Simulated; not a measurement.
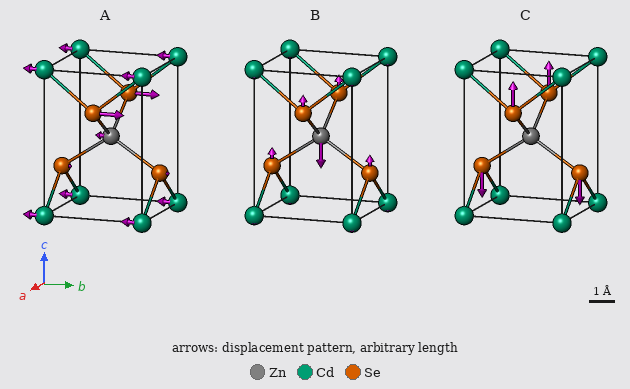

Modes of crystalline ZnCdSe2, space group P-4m2 (No. 115), at the zone centre (one member of each degenerate set). The purple arrows are the displacements of the atoms (eigenvector over the root of the mass), of arbitrary overall length and sign. Style: ball-and-stick. Shown: the cell of the calculation, slightly off an axis.

All numbers below come from an electronic-structure code, DFT PBE, scalar-relativistic, plane waves, PAW.

Frequencies are those without the non-analytic (LO–TO) term.

Q: Give the symmetry species and the selection rules of each.

A: A is E, infrared- and Raman-active by symmetry (166 cm⁻¹). B is B₂, infrared- and Raman-active by symmetry (183 cm⁻¹). C is A₁, Raman-active by symmetry (173 cm⁻¹).

The PBE phonon run behind this took 32 min (wall time) on one thread of Intel Xeon at 2.7 GHz, with a peak memory of 1.9 GiB. The host was shared, so the time is rough. The program was a development build.
